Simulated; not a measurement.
Input structure:

```xyz
4
Lattice="3.0749 0.0000 0.0000 0.0000 3.3145 0.0000 0.0000 0.0000 4.5180" Properties=species:S:1:pos:R:3 pbc="T T T"
Hf    0.0000    0.0000    0.0000
N     0.0000    0.0000    2.2590
Hf    1.5375    1.6573    2.2590
N     1.5375    1.6573    0.0000
```

Before looking at a picture, describe the arrangement of atoms.

The material is HfN. It is body-centred orthorhombic, space group Immm (No. 71). Cell content 2 Hf, 2 N; Z = 2.

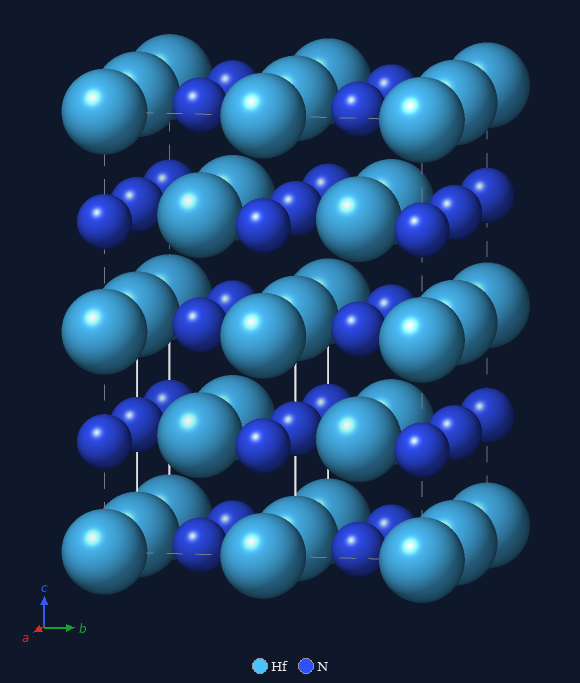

An orthographic spheres-only view of the structure, slightly off an axis. The conventional unit cell (solid box) is repeated to 2×2×2 cells.

Provenance: a structure as deposited in the Crystallography Open Database. The cell was then strained or its atoms displaced on purpose. It was run through an electronic-structure code as a DFT input.

Timing: the r2SCAN single point behind this (2 atoms in its input) needed 2.2 min of wall time on one thread of Intel Xeon at 2.5 GHz (Skylake/Cascade Lake), with a peak memory of 0.76 GiB. The host was shared, so the time is rough. The program was a development build.
